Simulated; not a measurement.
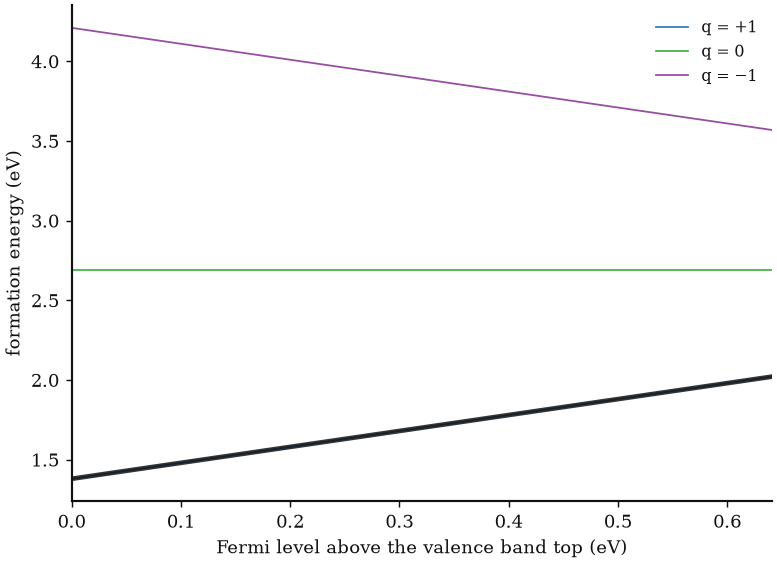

Figure. Formation energy of each charge state against the Fermi level for interstitial (added H) in ZnO. The thick line follows the lowest charge state; the axis spans the host's computed gap.

Of the charges run, +1 is the lowest at every Fermi level in the gap, so no transition level between them lies inside it. Of the charges run, the lowest is +1 at the valence band top, +1 at mid-gap and +1 at the conduction band bottom, 0.64 eV higher. With the Fermi level at mid-gap the formation energy is 1.7 eV against the elements' standard states.

Method: charge states of a point defect in a periodic supercell, each relaxed, energies over the elements' standard states with the Fermi level at the host's valence band top, point-charge and potential alignment terms added, no band filling term, levels over that top; plane waves with PAW datasets; energies extrapolated to zero smearing. Level: PBE, allowed.

- host atoms in supercell: 32
- wave cutoff: 420 eV
- k mesh: 2×2×2
- occupations: Gaussian
- smearing width: 0.01 eV
- k shift: (0.5, 0.5, 0.5) (mesh steps)
- start displacement: 0 Å
- defect kind: interstitial
- added element: H
- defect place: (0.5, 0.5, 0.5) (fraction of the host cell vector)
- host gap: 0.641 eV
- static dielectric xx yy zz: (11.24, 11.24, 11.24)

Cell as given: a = 3.265 Å, b = 3.265 Å, c = 3.265 Å, α = 60.00°, β = 60.00°, γ = 60.00°; 2 atoms.

Note: charged cell in a neutralising background; coarse k mesh; potential alignment in doubt; small supercell; symmetry that the supercell leaves at the site kept.

Wall times: PBE single point (32 atoms), 4.8 s; PBE relaxation (3 runs, 33 atoms), 23 to 32 s each. They ran on 4 threads of Intel Xeon Platinum 8488C (Sapphire Rapids). Launch command: `dft run input.yaml --threads 4 --pin off --max-ram 6144MiB --backend cpu --events-out ev --progress --plain --runs-dir out`. Each time covers all that its run computed. The machines were shared with other jobs. The program was a development build.
